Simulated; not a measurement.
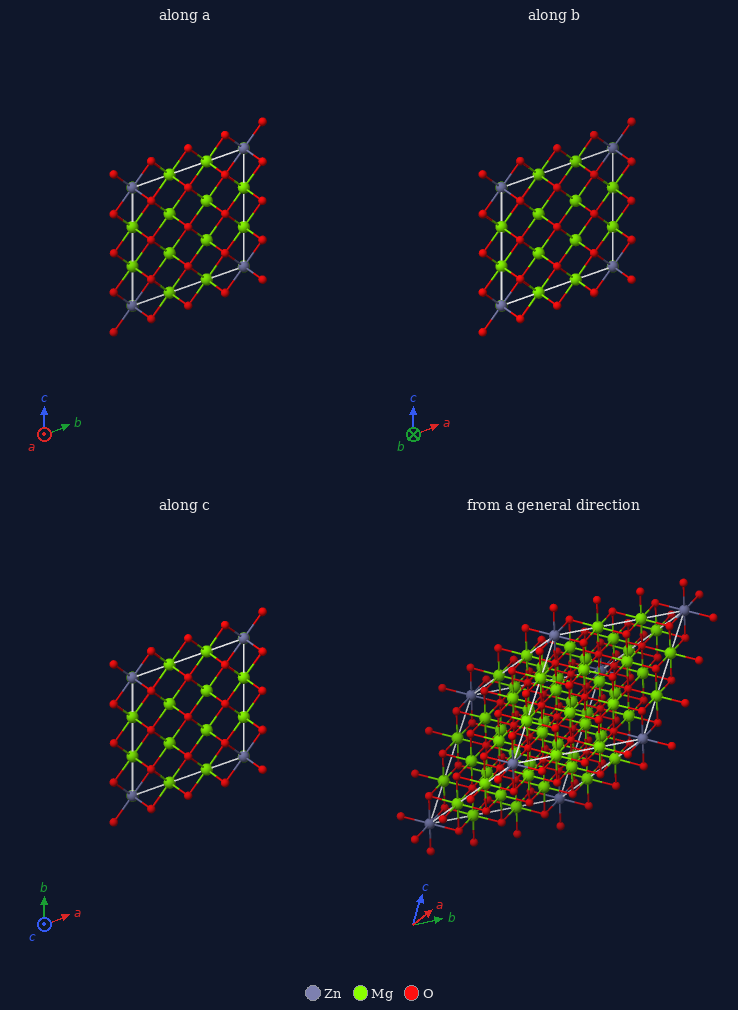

Ball-and-stick representation of a periodic structure, projected along the a axis, along the b axis, along the c axis and from a general direction. Atoms at the boundary of the simulation cell (the box) are drawn once for each face, edge or corner they touch. A few atoms beyond the faces are included.

The box has a = 8.56 Å, b = 8.56 Å, c = 8.56 Å, α = 60.00°, β = 60.00°, γ = 60.00°.

Connected in the drawing: Mg–O up to 2.54 Å, O–Zn up to 2.44 Å (cut-off distances).

The composition is Mg26ZnO27.

Lattice type?

Answer. Face-centred cubic.

Describe the environment of the Mg atoms.

Answer. Each Mg has six O in an octahedral arrangement at about 2.0 Å.

How do the bonded atoms link up through the crystal?

Answer. The bonds build a three-dimensional framework.

The initial geometry was a structure as deposited in the Crystallography Open Database, repeated into a supercell with a point defect put in. The atoms were relaxed in a fixed cell with DFT, PBE, plane-wave PAW, scalar-relativistic, frozen cores.

At this level of theory the cell isn't at rest (compressed, at 33 GPa), so its distances can differ from those at equilibrium, the more so the softer the solid.

Cost: the run behind this (54 atoms in its input) took 24 s (wall time) on 4 threads of Intel Xeon 6975P-C (Granite Rapids), with a peak memory of 2.7 GiB. Command: `dft run input.yaml --threads 4 --pin off --max-ram 8192MiB --backend cpu --events-out ev --progress --plain --runs-dir out`. The host was shared with other jobs. The program was a development build.
